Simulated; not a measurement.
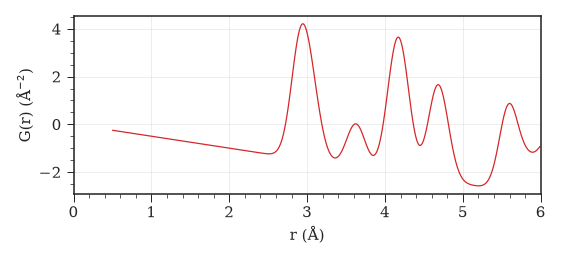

Simulated X-ray pair distribution function, G(r) = R(r)/r − 4πρ₀r, summed over the atomic distances of the structure with each pair weighted by the product of the atomic numbers (X-ray weights at Q = 0); every distance is a Gaussian of σ = 0.12 Å. No termination ripples are included.

Candidate structures:

A. 
```cif
data_structure
_symmetry_space_group_name_H-M 'P 1'
_symmetry_Int_Tables_number 1
_cell_length_a 6.1260
_cell_length_b 6.1260
_cell_length_c 6.1260
_cell_angle_alpha 90.000
_cell_angle_beta 90.000
_cell_angle_gamma 90.000
_cell_volume 229.90
loop_
_atom_site_label
_atom_site_type_symbol
_atom_site_fract_x
_atom_site_fract_y
_atom_site_fract_z
_atom_site_occupancy
Al1 Al 0.00000 0.00000 0.00000 1
Sb1 Sb 0.25000 0.25000 0.25000 1
Al2 Al 0.00000 0.50000 0.50000 1
Sb2 Sb 0.25000 0.75000 0.75000 1
Al3 Al 0.50000 0.00000 0.50000 1
Sb3 Sb 0.75000 0.25000 0.75000 1
Al4 Al 0.50000 0.50000 0.00000 1
Sb4 Sb 0.75000 0.75000 0.25000 1
```

B. 
```cif
data_structure
_symmetry_space_group_name_H-M 'Pmm2'
_symmetry_Int_Tables_number 25
_cell_length_a 2.9190
_cell_length_b 5.6180
_cell_length_c 3.0660
_cell_angle_alpha 90.000
_cell_angle_beta 90.000
_cell_angle_gamma 90.000
_cell_volume 50.28
loop_
_atom_site_label
_atom_site_type_symbol
_atom_site_symmetry_multiplicity
_atom_site_Wyckoff_symbol
_atom_site_fract_x
_atom_site_fract_y
_atom_site_fract_z
_atom_site_occupancy
In1 In 1 a 0.00000 0.00000 0.00000 1
Sb1 Sb 1 b 0.00000 0.50000 0.75000 1
```

All cells are input geometries of electronic-structure calculations (not necessarily at equilibrium).

Question: From which structure was the curve computed?

Answer: Candidate B, InSb, Pmm2 (first clear peaks at 2.95 Å (Sb–Sb, In–Sb, In–In) and 3.63 Å (In–Sb)). A would give first clear peaks at 2.64 Å (Al–Sb) and 4.33 Å (Sb–Sb).

Time and hardware: of two timed runs behind this (inputs of 2 atoms), the shorter needed 1.5 s of wall time and the longer 8.4 s, on 2 threads of Arm Neoverse V1 or Intel Xeon Platinum 8488C (Sapphire Rapids). Launch command: `dft run input.yaml --threads 2 --pin off --max-ram 5120MiB --backend cpu --events-out ev --progress --plain --runs-dir out`. The hosts were shared with other jobs. The program was a development build.
